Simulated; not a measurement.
System: PtS₂ (space group P-3m1).

Calculation: plane-wave DFT, no spin polarisation; energies at scaled volumes of the given cell, shape and fractions fixed, counted from the fit's minimum, third-order Birch-Murnaghan fit. All runs: no spin polarisation.

| setting | value |
| --- | --- |
| k mesh | 9×9×5 |
| occupations | Fermi–Dirac |
| smearing width | 0.05 eV |
| potentials | built-in PAW |
| wave cutoff | 420 eV |
| density cutoff | 1680 eV |

Describe the result: the energy against volume, with one curve for each functional. The cases: PBEsol; LDA.

The fitted equilibrium volumes, smallest first, are LDA 18.688, PBEsol 19.038 Å³/atom. The fitted bulk moduli, smallest first, are PBEsol 139.0, LDA 147.2 GPa.

PBEsol:
```
volume (Å³/atom)  energy (meV/atom)
           17.17              97.42
           17.53              60.63
           17.90              33.46
           18.26              14.89
           18.63               4.02
           18.99               0.05
           19.36               2.24
```

LDA:
```
volume (Å³/atom)  energy (meV/atom)
           17.17              67.00
           17.53              37.18
           17.90              16.74
           18.26               4.67
           18.63               0.09
           18.99               2.21
           19.36              10.29
```

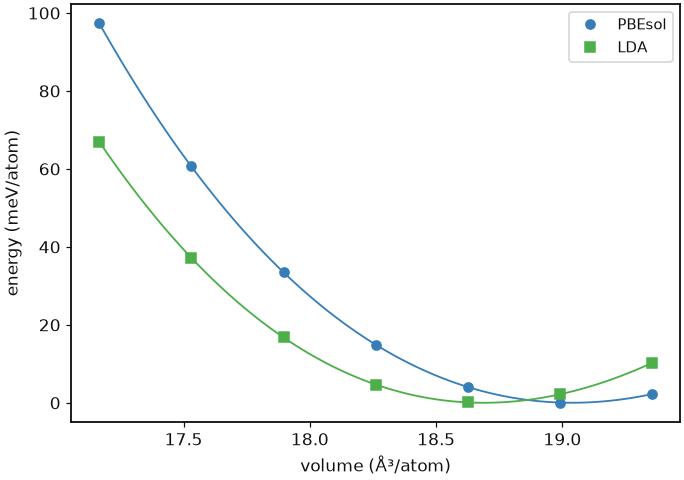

Keep in mind: spin-orbit coupling left out, heavy elements; the atomic fractions, and in a volume scan the shape, are frozen while scaling, which makes layered, chain and framework solids too stiff.

Wall-clock times with 3 atoms in the input: LDA single point (7 runs), 1.8 to 2 s each; PBEsol single point (7 runs), 2 to 3 s each; LDA equation of state, 13 s; PBEsol equation of state, 18 s. They ran on 2 threads of Intel Xeon at 2.7 GHz. Each time covers all that its run computed. The hosts were shared, and the program was a development build.
